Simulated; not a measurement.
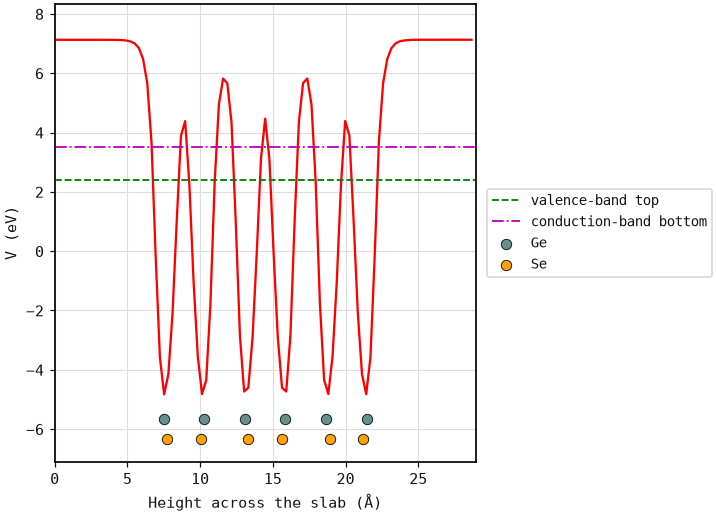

Describe the figure.

Plane-averaged electrostatic potential energy of an electron across the slab; circles at the bottom mark the heights of the atoms. System: a (100) slab cut from GeSe (Pnma), unrelaxed, ended by GeSe planes, 12 atoms in the cell. Computed with an electronic-structure code: DFT PBE, scalar-relativistic, plane waves, PAW, no spin polarisation, 7×6×1 k mesh, 420 eV cutoff, Gaussian smearing of 0.05 eV.

From the vacuum level at the right face the ionisation potential is 4.74 eV and the electron affinity 3.61 eV; the left face gives the same. The slab's gap, their difference before rounding, is 1.13 eV. The two vacuum levels agree, so the slab has no net dipole along its normal. The outermost atoms are 13.9 Å apart, which leaves 15.0 Å of vacuum in a cell 28.9 Å high.

Run time: the PBE single point behind this (12 atoms in its input) needed 2.5 min of wall time on one thread of Arm Neoverse V1, with a peak memory of 0.99 GiB. The host was shared with other jobs. The program was a development build.
